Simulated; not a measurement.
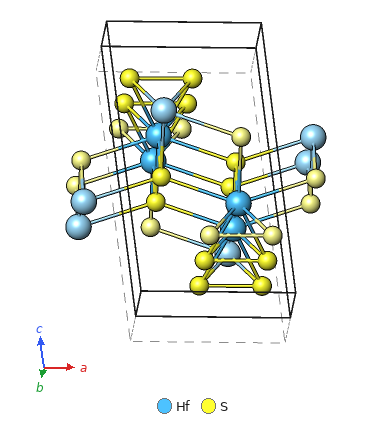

Ball-and-stick drawing of the structure, looking from a general direction. The conventional unit cell (solid box) is repeated to 1×2×1 cells. Bonds that leave the box are completed with the atoms at their other ends, in fainter colours. Cell: a = 5.140 Å, b = 3.639 Å, c = 9.261 Å, α = 90.00°, β = 97.09°, γ = 90.00°.

Formula: HfS$_{3}$. The structure has P2_1/m (No. 11) symmetry and a primitive monoclinic lattice. Cell content: 2 Hf, 6 S, that is 2 formula units. Each Hf atom is coordinated by eight S at about 2.6 to 2.7 Å. S takes three kinds of site: 2e with two Hf and one S in a trigonal pyramidal arrangement (about 2.6 Å to Hf, 2.1 Å to S); 2e with four Hf at about 2.6 to 2.7 Å; 2e with two Hf and one S in a trigonal pyramidal arrangement (about 2.6 Å to Hf, 2.1 Å to S). Some metal-metal contacts may not be counted. The contacts within bonding distance build HfS3 layers parallel to (001).

Its origin is a structure listed in the Materials Project. Later steps of the study changed the cell or its atoms. The atoms were relaxed in a fixed cell with DFT PBEsol, scalar-relativistic, plane waves, PAW.

Cost: the PBEsol relaxation behind this (8 atoms in its input) needed 84 s of wall time on 2 threads of Arm Neoverse V2, with a peak memory of 0.73 GiB. The command was `dft run input.yaml --threads 2 --pin off --max-ram 5120MiB --backend cpu --events-out ev --progress --plain --runs-dir out`. The host was shared, so the time is rough. The program was a development build.
